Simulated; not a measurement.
## Run report: SnSe, phonon calculation

System: SnSe (2 atoms in the cell).
Method: DFT LDA, scalar-relativistic, plane waves, PAW, no spin polarisation.

The structure derives from an entry of the Crystallography Open Database. It belongs to a series of runs on one base structure; here: zone-centre phonons at 40 GPa.

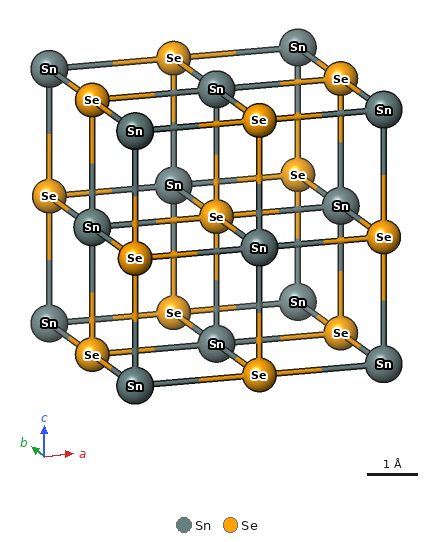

Fig. 1: The structure as given in the input (ball-and-stick view of the cell 4 times as large as that of the calculation, set on its symmetry axes, seen slightly off an axis).

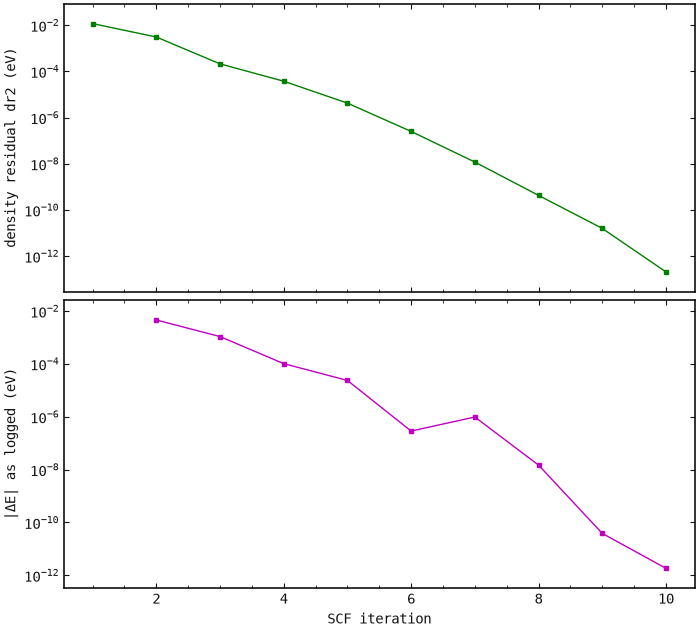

Fig. 2: Convergence of the self-consistent field: density residual dr2 and size of the energy change against the SCF iteration. The residual falls at every step.

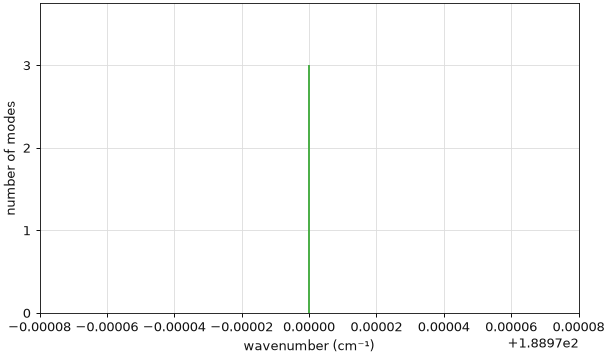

Fig. 3: Optical phonons at the zone centre (no LO–TO term); neighbouring modes closer than 3 cm⁻¹ are counted in one stick. 3 modes from 189 to 189 cm⁻¹, none imaginary.

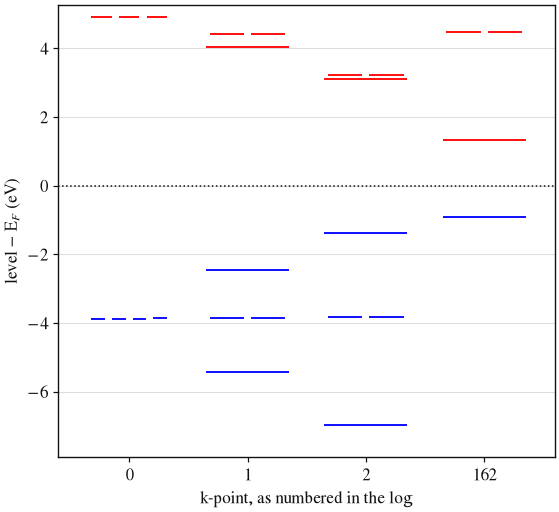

Fig. 4: Kohn–Sham levels near the Fermi level (dotted) at the few k-points that the log prints; levels within 0.02 eV of each other stand side by side. The system is metallic on the full mesh.

The input and output of the run follow.

### Input
```yaml
crystal:
  lattice:
    - [0.0, 2.640893651, 2.640893651]
    - [2.640893651, 0.0, 2.640893651]
    - [2.640893651, 2.640893651, 0.0]
  atoms:
    - { symbol: Sn, position: [0.0, 0.0, 0.0] }
    - { symbol: Se, position: [0.5, 0.5, 0.5] }
basis:
  ecutwfc: 420
kpoints:
  mp_grid: { grid: [12, 12, 12] }
hamiltonian:
  xc: lda
scf:
  occupations: { method: gaussian, width: 0.01 }
output:
  eigenvalues: true
phonons:
  method: dfpt
  eigenvectors: true
```

Command:
```bash
dft run input.yaml --threads 1 --pin off --max-ram 3072MiB --backend cpu --events-out ev --progress --plain --runs-dir out
```

### What the program printed
```
Engine: dft, aarch64-unknown-linux-gnu
Pseudopotentials: kind: paw
Pseudopotential: Sn, paw, valence charge 14, recommended cutoff 420 eV (normal), Sn.paw
Pseudopotential: Se, paw, valence charge 16, recommended cutoff 420 eV (normal), Se.paw
Functional definition: SPW92
  exchange = slater_x
  correlation = pw_c
Crystal: 2 atoms, lattice volume = 36.837 Å³
Basis set: ecut = 420 eV, 725 PW (Γ), exchange–correlation on 50×50×50 points (8 copies of the dense FFT grid, shifted against one another)
Bands: 19, of which v1, the nominal top of the filled ones, is band 15 counted from 1 (14 counted from 0)
Symmetry: 48 space group operations
k-points: 163 of 1728 (irreducible under 8 space group operations, time reversal used)
Non-local potential: Sn, projectors of the file, l = 0: 2, l = 1: 2, l = 2: 2, l = 3: 2
Non-local potential: Se, projectors of the file, l = 0: 2, l = 1: 2, l = 2: 3, l = 3: 1
PAW form: soft (Blöchl's): semilocal exchange-correlation on the pseudo side does not see the compensation charge
PAW frozen core: Sn, regenerated for the run's functional, and the local potential with it (the file was generated under x = pbe(κ = 0.804, μ = 0.2195149727645171), c = pbe(β = 0.06672455060314922))
PAW frozen core: Se, regenerated for the run's functional, and the local potential with it (the file was generated under x = pbe(κ = 0.804, μ = 0.2195149727645171), c = pbe(β = 0.06672455060314922))
PAW one-centre angular grid: Sn, 590 points (default); XC on 64 Gauss nodes
PAW one-centre angular grid: Se, 590 points (default); XC on 64 Gauss nodes
Initial density: superposition of atomic densities (neutral atoms: chi_scale 0, normalization atom), corrected by the library's trained network
Initial wavefunctions: pseudopotential atomic-orbital guess
Functional: x = slater, c = lda
SCF iter   1: F=—  HF=-11262.312849 eV  |F-HF|=—  |Δ(HF+E_count)|=         —  Δρ=8.15e-3  dr2=1.17e-2  ethr=1.77e-3  ⟨swp⟩=6.1  Hψ=16030  notcnv=0
preconditioner: auto → Kerker (q_TF=auto, 2.637 Å⁻¹)  [metal: Δε(μ)=0.000 eV  Ē_g=18.939 eV  σ=0.010 eV  W_gap=0.00  n_scr=14 (ndim 8)  ℏωp=27.4 eV  f_vac=0.000  D(μ)=1.57/eV (n_scr^D=14)]
SCF iter   2: F=—  HF=-11262.308265 eV  |F-HF|=—  |Δ(HF+E_count)|=   4.58e-3  Δρ=4.14e-3  dr2=3.07e-3  ethr=3.90e-5  ⟨swp⟩=2.6  Hψ=6235  notcnv=0  defer=2
SCF iter   3: F=—  HF=-11262.307180 eV  |F-HF|=—  |Δ(HF+E_count)|=   1.08e-3  Δρ=7.68e-4  dr2=2.11e-4  ethr=1.02e-5  ⟨swp⟩=2.5  Hψ=6102  notcnv=0  defer=2
SCF iter   4: F=—  HF=-11262.307078 eV  |F-HF|=—  |Δ(HF+E_count)|=   1.02e-4  Δρ=2.97e-4  dr2=3.74e-5  ethr=7.02e-7  ⟨swp⟩=2.0  Hψ=6178  notcnv=0  defer=2
SCF iter   5: F=—  HF=-11262.307054 eV  |F-HF|=—  |Δ(HF+E_count)|=   2.36e-5  Δρ=9.20e-5  dr2=4.21e-6  ethr=1.25e-7  ⟨swp⟩=2.0  Hψ=5219  notcnv=0  defer=2
SCF iter   6: F=—  HF=-11262.307055 eV  |F-HF|=—  |Δ(HF+E_count)|=   2.86e-7  Δρ=2.24e-5  dr2=2.50e-7  ethr=1.40e-8  ⟨swp⟩=3.0  Hψ=5548  notcnv=0  defer=2
SCF iter   7: F=—  HF=-11262.307056 eV  |F-HF|=—  |Δ(HF+E_count)|=   9.72e-7  Δρ=7.03e-6  dr2=1.18e-8  ethr=8.35e-10  ⟨swp⟩=2.0  Hψ=5540  notcnv=0  defer=2
SCF iter   8: F=—  HF=-11262.307056 eV  |F-HF|=—  |Δ(HF+E_count)|=   1.47e-8  Δρ=1.16e-6  dr2=4.25e-10  ethr=3.94e-11  ⟨swp⟩=2.0  Hψ=5540  notcnv=0  defer=2
SCF iter   9: F=—  HF=-11262.307056 eV  |F-HF|=—  |Δ(HF+E_count)|=  3.82e-11  Δρ=2.16e-7  dr2=1.58e-11  ethr=1.42e-12  ⟨swp⟩=2.0  Hψ=4102  notcnv=0  defer=2
SCF iter  10: F=-11262.307056 eV  HF=-11262.307056 eV  |F-HF|=1.82e-12  |Δ(HF+E_count)|=  1.82e-12  Δρ=2.80e-8  dr2=2.06e-13  ethr=1.00e-12  ⟨swp⟩=5.1  Hψ=11905  notcnv=0
SCF 1 converged in 10 iterations: F = -11262.307056 eV  dr2 = 2.06e-13
  greatest PAW one-centre occupation: 1.000 electrons in one spin orbital (limit 2), on the Se atom at site 1 (counted from 0), in its partial waves of l = 2
DFPT response loops at Γ: preconditioner auto → Kerker (q_TF=auto, 2.637 Å⁻¹) (partly filled bands, converged f_vac=0.000); β = 1.00, the filter's whole step (`scf.mixing.beta` (0.50) is not read by the response loops under this deck's `scf.mixing.preconditioner`; to damp them name `kerker` or `kerker_dos`, under which they read `scf.mixing.beta`, and type it under 1.00, their step now; both keys bind the ground state too); Broyden in place of MSR1
SCF converged after 10 iterations
Free energy (F): -11262.307056 eV
Harris-Foulkes:  -11262.307056 eV  (|F-HF|=1.82e-12)
Internal energy: -11262.306977 eV  (E = F + TS)
E sigma→0 (E₀):  -11262.307016 eV
Entropy (-TS):   -0.000078 eV (-0.039 meV/atom)
Fermi energy:    16.103348 eV
--- Per-component energies (eV) ---
  E_band       = -310.695925
  E_kinetic    = 319.474045
  E_local      = -2666.181146  (includes V_loc(G=0)·N_el)
  E_nonlocal   = -616.486140
  E_hartree    = 1498.190457
  E_xc         = -489.883156
  E_vxc        = -206.141342  (∫ρ·V_xc dr)
  E_paw        = -5819.660215  (= ΣΔE_a)
  E_vpaw       = -137.741680  (= ΣTr[D̂ρ^β])
  E_aug_tail   = -0.000577  (compensation charges beyond the density's cutoff)
  E_ewald      = -3490.402507
  E_core_change = 2.642261  (= ΣΔE_core)
  E_smearing   = -0.000078  (= −TS)
  E_closure    = -0.000000  (closes the sum)
  Σ components = -11262.307056   (vs F -11262.307056, Δ=0.00e0)
--- Band table (eV; the first three rows and the last of 163) ---
  k-point 0: bands = ["-33.3349", "-33.3349", "-33.3277", "-33.3277", "-33.3277", "-6.2126", "-6.2126", "-6.1835", "-6.1835", "-6.1835", "-1.6596", "12.2196", "12.2196", "12.2196", "12.2356", "21.0148", "21.0148", "21.0148", "21.4481"]
  k-point 1: bands = ["-33.3348", "-33.3348", "-33.3277", "-33.3277", "-33.3277", "-6.2152", "-6.2152", "-6.1834", "-6.1804", "-6.1804", "-1.5687", "10.6856", "12.2346", "12.2346", "13.6332", "20.1261", "20.5217", "20.5217", "21.4285"]
  k-point 2: bands = ["-33.3348", "-33.3348", "-33.3276", "-33.3276", "-33.3276", "-6.2236", "-6.2236", "-6.1832", "-6.1704", "-6.1704", "-1.3013", "9.1171", "12.2837", "12.2837", "14.7274", "19.1995", "19.3357", "19.3357", "21.4924"]
  k-point 162: bands = ["-33.3349", "-33.3343", "-33.3273", "-33.3273", "-33.3265", "-6.3704", "-6.2188", "-6.1628", "-6.1628", "-6.0978", "1.3915", "7.0122", "8.1398", "8.1398", "15.1951", "17.4387", "20.5670", "20.5670", "25.1223"]
--- Phonons (Γ-DFPT): 2 representative perturbations + reference, on 163 of 1728 k-points (Σ response iterations 6) ---
  k mesh reduced under 8 symmetry operations, with k and −k counted as one. Each operation leaves every solved perturbation unchanged. A smaller set is not used because it would not reduce the number of displacements times k-points to solve
  ASR residual: 1.098e-5 → 0.000e0 eV/Å²; symmetrization residual: 3.565e-6 eV/Å²
  ASR residual per site (eV/Å²): 1.10e-5 2.39e-6
  Γ frequencies (cm⁻¹): 0.00 0.00 0.00 188.97 188.97 188.97
  non-analytic LO–TO correction: not included (Born effective charges unavailable; polar crystals: no LO–TO splitting at Γ)
```

### Results in brief

| quantity | value |
| --- | --- |
| outcome | converged |
| space group (tolerance 0.01 Å) | Fm-3m (225) |
| electrons treated | 30 |
| free energy | −11262.3071 eV |
| Fermi energy | 16.103 eV |
| gap on the k-point mesh | none (metallic) |
| hardware | 1 thread of Arm Neoverse V2, 24 GiB of memory available, shared host |
| wall time | 29 s |
| peak memory | 0.64 GiB |
